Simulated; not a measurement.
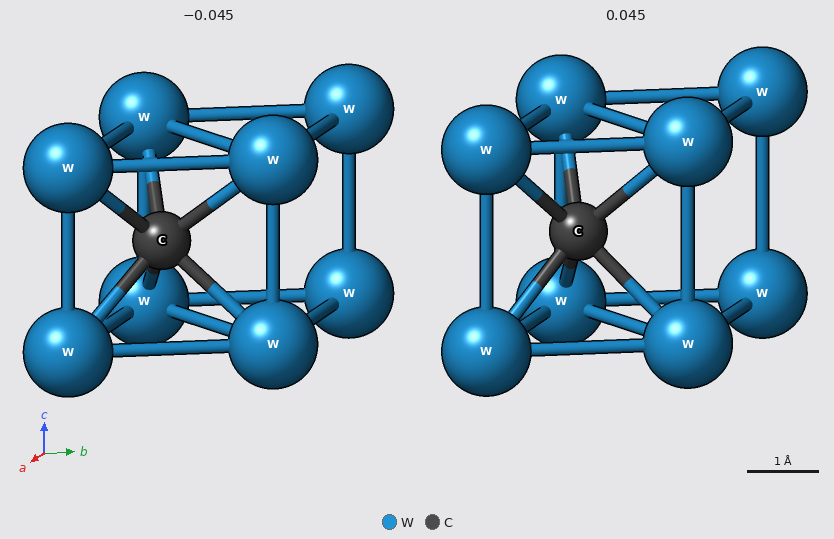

Crystalline WC (set up in P-6m2), under uniaxial strain along c (a, b relaxed, atoms fixed by symmetry), with energies (extrapolated to zero smearing) counted from the relaxed crystal, which is the row at zero. The picture shows the first and the last member. Style: ball-and-stick. Shown: the cell of the calculation, slightly off an axis.

Computed with an electronic-structure code: DFT PBEsol, scalar-relativistic, plane waves, PAW. Settings: plane-wave cutoff 420 eV; k-point mesh 24 × 24 × 18; occupations gaussian; smearing width 0.1 eV; no spin polarisation; force threshold 0.008 eV/Å.

```json
{"strain": "−0.045", "energy (meV/atom)": "64.53", "a (Å)": "2.926", "c (Å)": "2.701"}
{"strain": "−0.03", "energy (meV/atom)": "27.54", "a (Å)": "2.916", "c (Å)": "2.743"}
{"strain": "−0.015", "energy (meV/atom)": "6.50", "a (Å)": "2.907", "c (Å)": "2.785"}
{"strain": "0.0", "energy (meV/atom)": "0.00", "a (Å)": "2.898", "c (Å)": "2.828"}
{"strain": "0.015", "energy (meV/atom)": "6.56", "a (Å)": "2.891", "c (Å)": "2.870"}
{"strain": "0.03", "energy (meV/atom)": "?", "a (Å)": "?", "c (Å)": "?"}
{"strain": "0.045", "energy (meV/atom)": "55.00", "a (Å)": "2.876", "c (Å)": "2.955"}
```

### Fill in the missing row.

A parabola through three neighbouring rows (0.0, 0.015, 0.045) gives, with Lagrange weights, (−0.3333)(0.00) + (1.0000)(6.56) + (0.3333)(55.00) = 24.89 meV/atom. The calculation gives 25.21 meV/atom (a = 2.883 Å, c = 2.913 Å). The estimate is 0.32 meV/atom too low. From the first member to the last: W–W 2.701 → 2.955 Å, C–W 2.163 → 2.223 Å, W–W 2.926 → 2.876 Å.

The whole series:

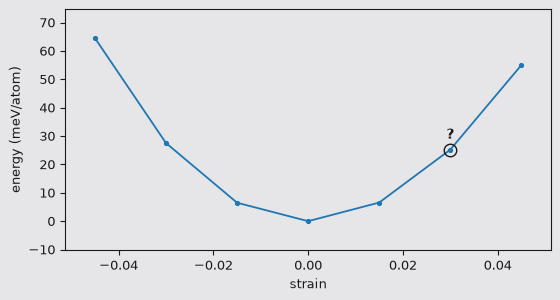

Wall-clock times with 2 atoms in the input, where recorded: PBEsol single point, 14 s; PBEsol cell relaxation (6 runs), 3.2 to 5.9 min each. They ran on one thread of Arm Neoverse V1. Launch command: `dft run input.yaml --threads 1 --pin off --max-ram 2560MiB --backend cpu --events-out ev --progress --plain --runs-dir out`. Each time covers all that its run computed. The hosts were shared, and the program was a development build.
